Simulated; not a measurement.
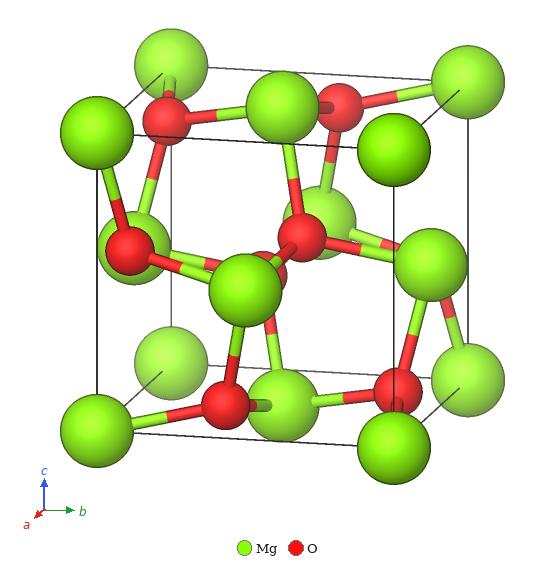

We look at a ball-and-stick model of the crystal slightly off an axis. The wireframe shows the conventional unit cell.

The box has a = 4.834 Å, b = 4.834 Å, c = 4.834 Å, α = 90.00°, β = 90.00°, γ = 90.00°.

A stick is drawn for Mg–O up to 2.62 Å, O–O up to 1.53 Å (cut-off distances).

The composition is MgO2.

Question: What is the Hermann-Mauguin symbol of the space group?

Answer: Pa-3 (No. 205), with Mg on 4a and O on 8c.

Question: Name the structure type.

Answer: Pyrite.

It derives from a structure listed in the Materials Project. Earlier steps of the study, as a rule a relaxation of our own, may have changed the cell and positions, so they can lie some per cent off the listed ones. An electronic-structure calculation with the program was run on it.

The r2SCAN single point behind this (12 atoms in its input) took 5.5 s (wall time) on 2 threads of Intel Xeon 6975P-C (Granite Rapids), with a peak memory of 0.7 GiB. The host was shared, and the program was a development build.
